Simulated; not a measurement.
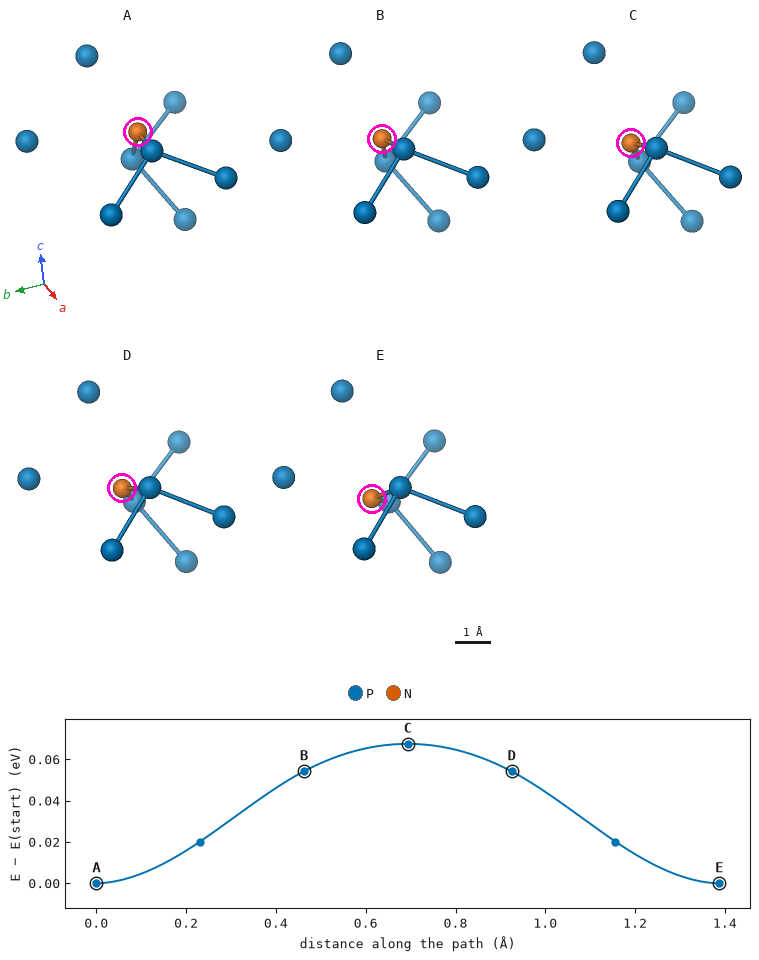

NEB run on a defect cell of composition P₂₄N (25 atoms in the cell). Images are numbered from 0 (start) to 6 (end). Frames A to E are images 0, 2, 3, 4, 6. A ball-and-stick model of the atoms within 3.5 Å of the middle of the path, seen from a free direction. The moving atom is ringed, with any periodic copies. Bonds to atoms that aren't drawn are left out.

All numbers below come from an electronic-structure code, DFT PBE+D3(BJ), scalar-relativistic, plane waves, PAW. Settings: plane-wave cutoff 420 eV; k-point mesh 4 × 4 × 4; Gaussian smearing 0.1 eV; 5 movable images; climbing image.

Read off the barrier and say what moves.

The N atom travels furthest, 0.95 Å from end to end, along [2 3 −1], on a path that bends up to 0.11 Å away from the straight line. At the highest image its nearest neighbour (P) is 1.61 Å away, against 1.60 Å at the start, and the surrounding atoms stand up to 0.04 Å off the mean of their end positions. The barrier is about 0.068 eV in both directions, with image 3 at the top; the ends have the same energy. The band is converged.

Limits of the set-up: the cell has an odd number of electrons but was run without spin polarisation; the periodic images lie only 8.3 Å apart, so the values are limited by the cell's size.

Run time: the PBE+D3(BJ) path search behind this (25 atoms in its input) took 16 min on 4 threads of virtual AMD Turin (Zen 5), with a peak memory of 5 GiB. The command was `dft run input.yaml --threads 4 --pin off --max-ram 10240MiB --backend cpu --events-out ev --progress --plain --runs-dir out`. The host was shared with other jobs. The program was a development build.
